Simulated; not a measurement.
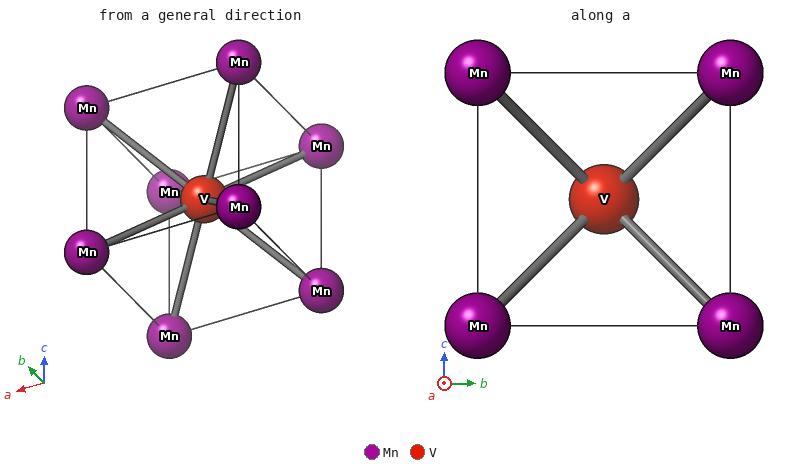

An orthographic ball-and-stick view of the structure, from a general direction and along the a axis. Thin lines show the conventional unit cell, with boundary atoms drawn in all their periodic places.

> What ratio of elements does the structure have?

MnV. The cell holds 1 Mn, 1 V, counting shared atoms by their share.

> Identify the Bravais lattice.

Primitive cubic.

> Name the space group.

Pm-3m (No. 221), with Mn on 1a and V on 1b.

> What structure family is shown?

Caesium chloride (CsCl, B2) type.

> To which atoms is each V bonded?

Each V has eight Mn in a cubic arrangement. Some metal-metal contacts may not be counted.

Provenance: a structure as deposited in the Crystallography Open Database. Earlier steps of the study may have refined or changed the cell and positions. It was set up as input for a calculation with the program.

Time and hardware: the PBE dynamics run behind this (2 atoms in its input) lasted 0.02 s of wall time on one thread (processor not recorded). The program was a development build.
